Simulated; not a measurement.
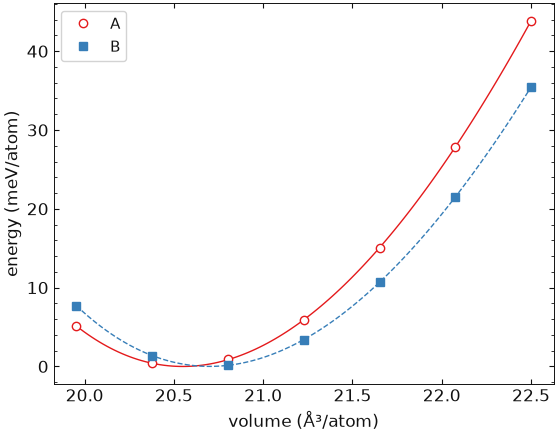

The figure compares two calculations of the energy against volume, each curve from its own zero. The first is for InP, space group Fm-3m (No. 225).

The cell holds 2 atoms.

Computed with an electronic-structure code: plane-wave DFT, no spin polarisation; energies at scaled volumes of the given cell, shape and fractions fixed, counted from the fit's minimum, third-order Birch-Murnaghan fit. Level: r2SCAN.

```tsv
setting	value
k mesh	8×8×8
occupations	Fermi–Dirac
smearing width	0.05 eV
potentials	built-in PAW
wave cutoff	500 eV
density cutoff	2000 eV
```

In the second, the level changes from r2SCAN to PBE0. The second calculation uses wave cutoff 420.0 eV and k mesh 4×4×4.

Which of A and B is the second calculation, and what did the change do?

Answer. A. The equilibrium volume falls from 20.70 to 20.55 Å³/atom (−0.7 %) and the bulk modulus rises from 85.4 to 90.2 GPa (+5.6 %).

For PBE0, limits of the calculation: coarse k mesh.

V0 and the bulk modulus come from third-order Birch–Murnaghan fits.

Cost: 16 timed runs behind this (inputs of 2 atoms) needed 2.9 to 91 s of wall time each (median 12 s), on 2 threads of Arm Neoverse N1. Among them: r2SCAN single point (7 runs), 2.9 to 3.5 s each; PBE0 equation of state, 91 s. The times give a sense of scale, and aren't a controlled comparison. The hosts were shared, and the program was a development build.
